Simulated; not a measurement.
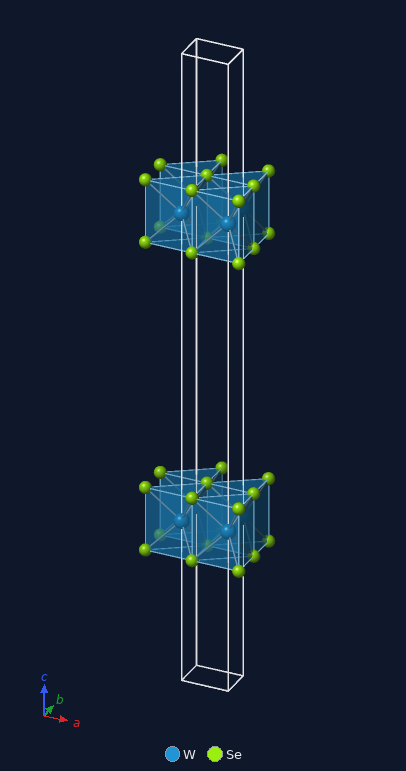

This polyhedral model is shown slightly off an axis. The lines enclose the simulation cell; boundary atoms appear with their images. Some neighbours outside the box are added.

Describe the crystal.

- The formula is WSe2.
- Cell content 2 W, 4 Se; Z = 2.
- The polyhedra are WSe6 trigonal prisms; they share edges.
- W bonds to six Se in a trigonal prismatic arrangement. Se is coordinated by three W in a trigonal pyramidal arrangement. Some metal-metal contacts may not be counted.
- The contacts within bonding distance build WSe2 layers parallel to (001).

Provenance: a structure listed in the Materials Project. Atoms and cell were optimised with the program, DFT r2SCAN, scalar-relativistic, plane waves, PAW.

Cost: the r2SCAN cell relaxation behind this (6 atoms in its input) took 59 s on 2 threads of virtual AMD Turin (Zen 5), with a peak memory of 1.2 GiB. The host was shared, so the time is rough. The program was a development build.
